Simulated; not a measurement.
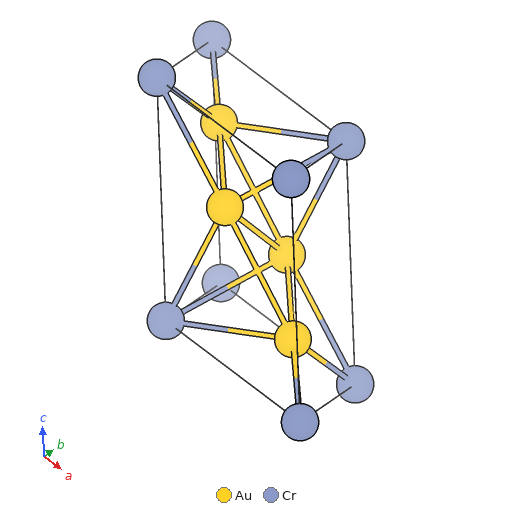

System: CrAu₄, space group I4/m (No. 87). The picture shows the cell.

Starting cell:
```yaml
crystal:
  lattice:
    - [-3.26406, 3.26406, 2.04123]
    - [3.26406, -3.26406, 2.04123]
    - [3.26406, 3.26406, -2.04123]
  atoms:
    - { symbol: Au, position: [0.39771, 0.20357, 0.60128] }
    - { symbol: Au, position: [0.60229, 0.79643, 0.39872] }
    - { symbol: Au, position: [0.79643, 0.39771, 0.19414] }
    - { symbol: Au, position: [0.20357, 0.60229, 0.80586] }
    - { symbol: Cr, position: [0.00000, 0.00000, 0.00000] }
```

One of the inputs:
```
crystal:
  lattice:
    - [-3.2640591313, 3.2640591313, 2.0412261533]
    - [6.5281182625, -6.5281182625, 4.0824523066]
    - [3.2640591313, 3.2640591313, -2.0412261533]
  atoms:
    - { symbol: Au, position: [0.397706794, 0.1017850995, 0.6012769929] }
    - { symbol: Au, position: [0.602293206, 0.3982149005, 0.3987230071] }
    - { symbol: Au, position: [0.7964298011, 0.198853397, 0.1941365951] }
    - { symbol: Au, position: [0.2035701989, 0.301146603, 0.8058634049] }
    - { symbol: Cr, position: [1.0, 0.0, 1.0], spin: 2.0 }
    - { symbol: Au, position: [0.397706794, 0.6017850995, 0.6012769929] }
    - { symbol: Au, position: [0.602293206, 0.8982149005, 0.3987230071] }
    - { symbol: Au, position: [0.7964298011, 0.698853397, 0.1941365951] }
    - { symbol: Au, position: [0.2035701989, 0.801146603, 0.8058634049] }
    - { symbol: Cr, position: [1.0, 0.5, 1.0], spin: -2.0 }
basis:
  ecutwfc: 420
  ecutrho_ratio: 4
kpoints:
  mp_grid: { grid: [8, 4, 8] }
hamiltonian:
  xc: pbe
scf:
  occupations: { method: gaussian, width: 0.05 }
output:
  forces: true
  stress: true
  eigenvalues: true
  populations: true
magnetization:
  spin_polarized: true
```

Run as:
```bash
dft run input.yaml --threads 4 --pin off --max-ram 7168MiB --backend cpu --events-out ev --progress --plain --runs-dir out
```

Calculation: plane-wave density functional theory, PAW datasets, Gaussian smearing 0.05 eV: magnetic starts at the geometry given; energies counted from the first row's state on a like mesh; signs (u up, d down) over the magnetic atoms in order; propagation vectors in reciprocal vectors of the given cell. Level: PBE, collinear spin, no spin-orbit coupling.

| setting | value |
| --- | --- |
| PAW set | soft_2 |
| wave cutoff | 420 eV |
| k mesh of first row | 8×8×8 |

Key: 1 = ferromagnetic (signs u); 2 = no spin polarisation; 3 = antiferromagnetic, doubled cell, propagation vector 0, 0, 1/2 (signs ud); 4 = antiferromagnetic, doubled cell, propagation vector 0, 1/2, 0 (signs ud); 5 = antiferromagnetic, doubled cell, propagation vector 1/2, 1/2, 1/2 (signs ud); 6 = small parallel starting moments (signs u).

Predict the energy relative to the first start of each magnetic start.

Among these starts the lowest is no. 5, at −17 meV/atom; the next, no. 3, is 5 meV/atom higher.

```csv
magnetic start,energy relative to the first start (meV/atom),largest moment (μB),pressure (GPa)
no. 1,0,3.553,0.00
no. 2,299,0.000,-5.47
no. 3,-12,3.594,-0.10
no. 4,-2,3.605,0.18
no. 5,-17,3.587,-0.24
no. 6,0,3.553,0.00
```

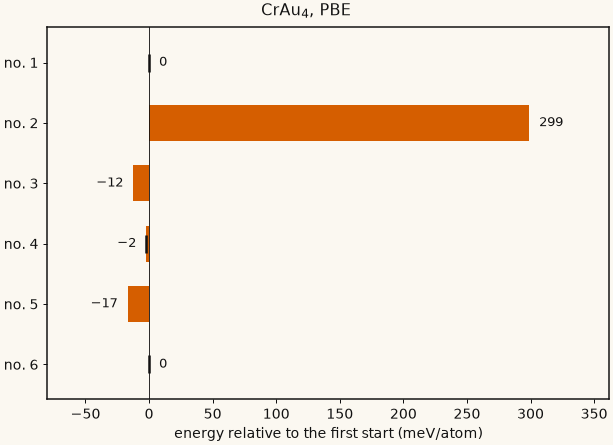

Wall-clock times, where recorded: PBE single point (5 runs, 5 to 10 atoms), 3.7 to 90 s each; PBE cell relaxation (5 atoms), 81 s. They ran on 4 threads of Arm Neoverse V2. This isn't a like-for-like benchmark. The hosts were shared, and the program was a development build.
